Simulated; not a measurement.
Nudged elastic band, with input and output: Zr8O15 (charge +2) (part 3 of 3)

Zr8O15 (defect cell, 23 atoms in the cell, total charge +2); DFT PBE, scalar-relativistic, plane waves, PAW, no spin polarisation; cutoff 420 eV, 2×2×2 k-mesh, Gaussian smearing of 0.02 eV. The structure derives from an entry of the Crystallography Open Database.

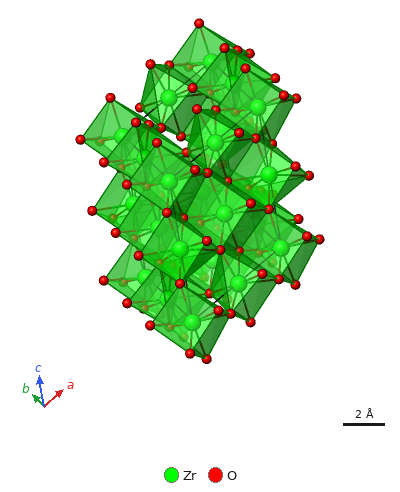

**Figure 1.** The input geometry (polyhedral view of the cell of the calculation, seen slightly off an axis; polyhedra are completed across the faces of the cell).

**The last band as extended XYZ, continued**
```
23
Lattice="5.1158 -5.1158 0.0000 5.1158 0.0000 5.1158 0.0000 -5.1158 5.1158" Properties=species:S:1:pos:R:3:forces:R:3 image=1 energy=-42048.95352
Zr    2.5735   -5.0834    2.5903   -0.0255   0.0022   0.0022
Zr    2.5843   -2.6151   -0.0572    0.0015   0.0193   0.0193
Zr    5.0823   -5.0770    5.0770   -0.0566  -0.0007   0.0007
Zr    5.0823   -2.5967    2.5967   -0.0566   0.0007  -0.0007
Zr    5.0579   -7.7403    2.6245   -0.0570   0.0086  -0.0086
Zr    5.0579   -5.0492   -0.0666   -0.0570  -0.0086   0.0086
Zr    7.6893   -7.7061    5.0834   -0.0255  -0.0022  -0.0022
Zr    7.7001   -5.0586    2.6151    0.0015  -0.0193  -0.0193
O     3.3001   -6.3947    6.3947    0.3976   0.0000   0.0000
O     3.7577   -3.8368    3.8368   -0.0640   0.0000   0.0000
O     6.4421   -6.3795    9.1439    0.0254   0.0151   0.0636
O     6.4421   -3.6456    6.4100    0.0254   0.0636   0.0151
O     6.4421   -9.1439    6.3795    0.0254  -0.0636  -0.0151
O     6.4421   -6.4100    3.6456    0.0254  -0.0151  -0.0636
O     8.9233   -8.9526    8.9526   -0.0874   0.0000   0.0000
O     9.1053   -6.3947    6.3947   -0.0419   0.0000   0.0000
O     1.2427   -3.8368    3.8368   -0.0565   0.0000   0.0000
O     3.8991   -3.8550    6.3844    0.0152   0.0321   0.0049
O     3.8991   -1.2893    3.8187    0.0152   0.0049   0.0321
O     3.8991   -6.3844    3.8550    0.0152  -0.0049  -0.0321
O     3.8991   -3.8187    1.2893    0.0152  -0.0321  -0.0049
O     6.2587   -6.3947    6.3947    0.0311   0.0000   0.0000
O     6.2937   -3.8368    3.8368   -0.0664   0.0000   0.0000
23
Lattice="5.1158 -5.1158 0.0000 5.1158 0.0000 5.1158 0.0000 -5.1158 5.1158" Properties=species:S:1:pos:R:3:forces:R:3 image=2 energy=-42048.73315
Zr    2.5698   -5.0773    2.5964   -0.0310  -0.0099  -0.0098
Zr    2.5682   -2.6326   -0.0747   -0.0203   0.0175   0.0175
Zr    5.1193   -5.0628    5.0628   -0.0624  -0.0077   0.0077
Zr    5.1193   -2.6109    2.6109   -0.0624   0.0077  -0.0077
Zr    5.0695   -7.7379    2.6221   -0.0545  -0.0097   0.0097
Zr    5.0695   -5.0516   -0.0642   -0.0545   0.0097  -0.0097
Zr    7.6856   -7.7122    5.0773   -0.0310   0.0098   0.0099
Zr    7.6840   -5.0411    2.6326   -0.0203  -0.0175  -0.0175
O     2.9391   -6.3947    6.3947    0.4542   0.0000   0.0000
O     3.7868   -3.8368    3.8368   -0.0459   0.0000   0.0000
O     6.4040   -6.3947    9.0836    0.0186   0.0079   0.0554
O     6.4040   -3.7059    6.3948    0.0186   0.0554   0.0079
O     6.4040   -9.0836    6.3947    0.0185  -0.0554  -0.0079
O     6.4040   -6.3948    3.7059    0.0185  -0.0079  -0.0554
O     8.9687   -8.9526    8.9526   -0.0667   0.0000   0.0000
O     9.1399   -6.3947    6.3947   -0.0261   0.0000   0.0000
O     1.2859   -3.8368    3.8368   -0.0474   0.0000   0.0000
O     3.8728   -3.8821    6.3936    0.0129   0.0391  -0.0097
O     3.8728   -1.2801    3.7916    0.0129  -0.0097   0.0391
O     3.8728   -6.3936    3.8821    0.0129   0.0097  -0.0391
O     3.8728   -3.7916    1.2801    0.0129  -0.0391   0.0097
O     6.2238   -6.3947    6.3947    0.0010   0.0000   0.0000
O     6.3112   -3.8368    3.8368   -0.0586   0.0000   0.0000
23
Lattice="5.1158 -5.1158 0.0000 5.1158 0.0000 5.1158 0.0000 -5.1158 5.1158" Properties=species:S:1:pos:R:3:forces:R:3 image=3 energy=-42048.62034
Zr    2.5579   -5.0764    2.5973    0.0000   0.0000   0.0000
Zr    2.5579   -2.6409   -0.0830    0.0000   0.0000   0.0000
Zr    5.1437   -5.0550    5.0550    0.0000   0.0000   0.0000
Zr    5.1437   -2.6186    2.6186    0.0000   0.0000   0.0000
Zr    5.0879   -7.7344    2.6186    0.0000   0.0000   0.0000
Zr    5.0879   -5.0550   -0.0607    0.0000   0.0000   0.0000
Zr    7.6737   -7.7131    5.0764    0.0000   0.0000   0.0000
Zr    7.6737   -5.0328    2.6409    0.0000   0.0000   0.0000
O     2.5579   -6.3947    6.3947    0.0000   0.0000   0.0000
O     3.8060   -3.8368    3.8368    0.0000   0.0000   0.0000
O     6.3796   -6.3973    9.0370    0.0000   0.0000   0.0000
O     6.3796   -3.7525    6.3922    0.0000   0.0000   0.0000
O     6.3796   -9.0370    6.3973    0.0000   0.0000   0.0000
O     6.3796   -6.3922    3.7525    0.0000   0.0000   0.0000
O     9.0085   -8.9526    8.9526    0.0000   0.0000   0.0000
O     9.1408   -6.3947    6.3947    0.0000   0.0000   0.0000
O     1.3098   -3.8368    3.8368    0.0000   0.0000   0.0000
O     3.8520   -3.9212    6.3973    0.0000   0.0000   0.0000
O     3.8520   -1.2764    3.7525    0.0000   0.0000   0.0000
O     3.8520   -6.3973    3.9212    0.0000   0.0000   0.0000
O     3.8520   -3.7525    1.2764    0.0000   0.0000   0.0000
O     6.2066   -6.3947    6.3947    0.0000   0.0000   0.0000
O     6.3388   -3.8368    3.8368    0.0000   0.0000   0.0000
23
Lattice="5.1158 -5.1158 0.0000 5.1158 0.0000 5.1158 0.0000 -5.1158 5.1158" Properties=species:S:1:pos:R:3:forces:R:3 image=4 energy=-42048.73316
Zr    2.5460   -5.0773    2.5964    0.0308  -0.0096  -0.0096
Zr    2.5476   -2.6326   -0.0747    0.0201   0.0177   0.0177
Zr    5.1621   -5.0516    5.0516    0.0544   0.0097  -0.0097
Zr    5.1621   -2.6221    2.6221    0.0544  -0.0097   0.0097
Zr    5.1123   -7.7267    2.6109    0.0628   0.0076  -0.0076
Zr    5.1123   -5.0628   -0.0530    0.0628  -0.0076   0.0076
Zr    7.6618   -7.7122    5.0773    0.0308   0.0096   0.0096
Zr    7.6634   -5.0411    2.6326    0.0201  -0.0178  -0.0178
O     2.1767   -6.3947    6.3947   -0.4541   0.0001   0.0001
O     3.8299   -3.8368    3.8368    0.0477   0.0000   0.0000
O     6.3588   -6.3936    8.9979   -0.0130   0.0095  -0.0392
O     6.3588   -3.7916    6.3959   -0.0130  -0.0392   0.0095
O     6.3588   -8.9979    6.3936   -0.0130   0.0392  -0.0095
O     6.3588   -6.3959    3.7916   -0.0130  -0.0095   0.0392
O     9.0361   -8.9526    8.9526    0.0586   0.0000   0.0000
O     9.1236   -6.3947    6.3947   -0.0012   0.0000   0.0000
O     1.3291   -3.8368    3.8368    0.0458   0.0000   0.0000
O     3.8276   -3.9678    6.3947   -0.0185  -0.0554  -0.0079
O     3.8276   -1.2790    3.7059   -0.0185  -0.0079  -0.0554
O     3.8276   -6.3947    3.9678   -0.0185   0.0079   0.0554
O     3.8276   -3.7059    1.2790   -0.0185   0.0554   0.0079
O     6.2075   -6.3947    6.3947    0.0262   0.0000   0.0000
O     6.3787   -3.8368    3.8368    0.0668   0.0000   0.0000
23
Lattice="5.1158 -5.1158 0.0000 5.1158 0.0000 5.1158 0.0000 -5.1158 5.1158" Properties=species:S:1:pos:R:3:forces:R:3 image=5 energy=-42048.95353
Zr    2.5423   -5.0834    2.5903    0.0254   0.0023   0.0023
Zr    2.5315   -2.6151   -0.0572   -0.0015   0.0192   0.0192
Zr    5.1737   -5.0492    5.0492    0.0572  -0.0087   0.0087
Zr    5.1737   -2.6245    2.6245    0.0572   0.0087  -0.0087
Zr    5.1493   -7.7124    2.5966    0.0565   0.0004  -0.0004
Zr    5.1493   -5.0770   -0.0387    0.0565  -0.0004   0.0004
Zr    7.6581   -7.7061    5.0834    0.0254  -0.0023  -0.0023
Zr    7.6473   -5.0586    2.6151   -0.0015  -0.0192  -0.0192
O     1.8157   -6.3947    6.3947   -0.3977   0.0000   0.0000
O     3.8731   -3.8368    3.8368    0.0563   0.0000   0.0000
O     6.3325   -6.3844    8.9708   -0.0152  -0.0050  -0.0321
O     6.3325   -3.8187    6.4051   -0.0152  -0.0321  -0.0050
O     6.3325   -8.9708    6.3844   -0.0152   0.0321   0.0050
O     6.3325   -6.4051    3.8187   -0.0152   0.0050   0.0321
O     9.0537   -8.9526    8.9526    0.0665   0.0000   0.0000
O     9.0887   -6.3947    6.3947   -0.0312   0.0000   0.0000
O     1.3581   -3.8368    3.8368    0.0640   0.0000   0.0000
O     3.7895   -4.0281    6.3795   -0.0254  -0.0636  -0.0151
O     3.7895   -1.2942    3.6456   -0.0254  -0.0151  -0.0636
O     3.7895   -6.3795    4.0281   -0.0254   0.0151   0.0636
O     3.7895   -3.6456    1.2942   -0.0254   0.0636   0.0151
O     6.2421   -6.3947    6.3947    0.0419   0.0000   0.0000
O     6.4241   -3.8368    3.8368    0.0876   0.0000   0.0000
23
Lattice="5.1158 -5.1158 0.0000 5.1158 0.0000 5.1158 0.0000 -5.1158 5.1158" Properties=species:S:1:pos:R:3:forces:R:3 image=6 energy=-42049.00745
Zr    2.5237   -5.0816    2.5921    0.0012  -0.0012  -0.0012
Zr    2.5047   -2.6111   -0.0532   -0.0003  -0.0003  -0.0003
Zr    5.1690   -5.0626    5.0626    0.0003   0.0003  -0.0003
Zr    5.1690   -2.6111    2.6111    0.0003  -0.0003   0.0003
Zr    5.1500   -7.7079    2.5921   -0.0012   0.0012  -0.0012
Zr    5.1500   -5.0816   -0.0342   -0.0012  -0.0012   0.0012
Zr    7.6395   -7.7079    5.0816    0.0012   0.0012   0.0013
Zr    7.6205   -5.0626    2.6111   -0.0003   0.0003   0.0003
O     1.5245   -6.3947    6.3947   -0.0007   0.0000   0.0000
O     3.8140   -3.8368    3.8368   -0.0012   0.0000   0.0000
O     6.3947   -6.3719    8.9526    0.0000   0.0012   0.0000
O     6.3947   -3.8368    6.4176    0.0000   0.0000   0.0012
O     6.3947   -8.9526    6.3719    0.0000   0.0000  -0.0012
O     6.3947   -6.4176    3.8368    0.0000  -0.0012   0.0000
O     8.9755   -8.9526    8.9526    0.0012   0.0000   0.0000
O     8.9526   -6.3947    6.3947    0.0000   0.0000   0.0000
O     1.2789   -3.8368    3.8368    0.0000   0.0000   0.0000
O     3.8368   -4.0824    6.3947    0.0000   0.0007   0.0000
O     3.8368   -1.2789    3.5913    0.0000   0.0000   0.0007
O     3.8368   -6.3947    4.0824    0.0000   0.0000  -0.0007
O     3.8368   -3.5913    1.2789    0.0000  -0.0007   0.0000
O     6.1492   -6.3947    6.3947    0.0007   0.0000   0.0000
O     6.3947   -3.8368    3.8368    0.0000   0.0000   0.0000
```

The run was set up as follows.

**The input**
```yaml
crystal:
  lattice:
    - [5.1157963599, -5.1157963599, 0.0]
    - [5.1157963599, 0.0, 5.1157963599]
    - [0.0, -5.1157963599, 5.1157963599]
  atoms:
    - { symbol: Zr, position: [0.4966608106, 0.0100175682, 0.4966608106] }
    - { symbol: Zr, position: [0.5155940876, -0.0051980292, -0.0051980292] }
    - { symbol: Zr, position: [0.4966608106, 0.4966608106, 0.4966608106] }
    - { symbol: Zr, position: [0.4966608106, 0.4966608106, 0.0100175682] }
    - { symbol: Zr, position: [0.9948019708, -0.0051980292, 0.5155940876] }
    - { symbol: Zr, position: [0.9948019708, -0.0051980292, -0.0051980292] }
    - { symbol: Zr, position: [1.0100175682, 0.4966608106, 0.4966608106] }
    - { symbol: Zr, position: [0.9948019708, 0.5155940876, -0.0051980292] }
    - { symbol: O, position: [0.3510013409, 0.3510013409, 0.8989986591] }
    - { symbol: O, position: [0.375, 0.375, 0.375] }
    - { symbol: O, position: [0.3510013409, 0.8989986591, 0.8989986591] }
    - { symbol: O, position: [0.3510013409, 0.8989986591, 0.3510013409] }
    - { symbol: O, position: [0.8989986591, 0.3510013409, 0.8989986591] }
    - { symbol: O, position: [0.8989986591, 0.3510013409, 0.3510013409] }
    - { symbol: O, position: [0.875, 0.875, 0.875] }
    - { symbol: O, position: [0.8989986591, 0.8989986591, 0.3510013409] }
    - { symbol: O, position: [0.1272298784, 0.1272298784, 0.6227701216] }
    - { symbol: O, position: [0.1272298784, 0.6227701216, 0.6227701216] }
    - { symbol: O, position: [0.1272298784, 0.6227701216, 0.1272298784] }
    - { symbol: O, position: [0.6227701216, 0.1272298784, 0.6227701216] }
    - { symbol: O, position: [0.6227701216, 0.1272298784, 0.1272298784] }
    - { symbol: O, position: [0.625, 0.625, 0.625] }
    - { symbol: O, position: [0.6227701216, 0.6227701216, 0.1272298784] }
total_charge: 2
basis:
  ecutwfc: 420
  xc_grid: 2
kpoints:
  mp_grid: { grid: [2, 2, 2], shift: [0.0, 0.0, 0.0] }
hamiltonian:
  xc: pbe
scf:
  occupations: { method: gaussian, width: 0.02 }
output:
  forces: true
neb:
  images: 5
  f_tol: 0.05
  max_iterations: 70
  order_check: false
  final_atoms:
    - { symbol: Zr, position: [0.4899824635, 0.0033391788, 0.5033391788] }
    - { symbol: Zr, position: [0.5051980418, -0.0155941253, 0.0051980418] }
    - { symbol: Zr, position: [0.5051980418, 0.5051980418, 0.4844058747] }
    - { symbol: Zr, position: [0.5051980418, 0.5051980418, 0.0051980418] }
    - { symbol: Zr, position: [1.0033391788, 0.0033391788, 0.5033391788] }
    - { symbol: Zr, position: [1.0033391788, 0.0033391788, -0.0100175365] }
    - { symbol: Zr, position: [1.0033391788, 0.4899824635, 0.5033391788] }
    - { symbol: Zr, position: [0.9844058747, 0.5051980418, 0.0051980418] }
    - { symbol: O, position: [0.1489986303, 0.1489986303, 1.1010013697] }
    - { symbol: O, position: [0.3727701414, 0.3727701414, 0.3772298586] }
    - { symbol: O, position: [0.3727701414, 0.8772298586, 0.8727701414] }
    - { symbol: O, position: [0.3727701414, 0.8772298586, 0.3772298586] }
    - { symbol: O, position: [0.8772298586, 0.3727701414, 0.8727701414] }
    - { symbol: O, position: [0.8772298586, 0.3727701414, 0.3772298586] }
    - { symbol: O, position: [0.8772298586, 0.8772298586, 0.8727701414] }
    - { symbol: O, position: [0.875, 0.875, 0.375] }
    - { symbol: O, position: [0.125, 0.125, 0.625] }
    - { symbol: O, position: [0.1489986303, 0.6010013697, 0.6489986303] }
    - { symbol: O, position: [0.1489986303, 0.6010013697, 0.1010013697] }
    - { symbol: O, position: [0.6010013697, 0.1489986303, 0.6489986303] }
    - { symbol: O, position: [0.6010013697, 0.1489986303, 0.1010013697] }
    - { symbol: O, position: [0.6010013697, 0.6010013697, 0.6489986303] }
    - { symbol: O, position: [0.625, 0.625, 0.125] }
```

Run as:
```bash
dft run input.yaml --threads 4 --pin off --max-ram 10240MiB --backend cpu --events-out ev --progress --plain --runs-dir out
```

**Key numbers**

```tsv
quantity	value
outcome	converged
barrier, forward	0.387 eV
barrier, backward	0.387 eV
electrons treated	184
hardware	4 threads of AMD EPYC (Zen 3), 189 GiB of memory available, shared host
wall time	14 min (CPU time 35 min)
peak memory	1.9 GiB
```

The order of the saddle point was not checked.
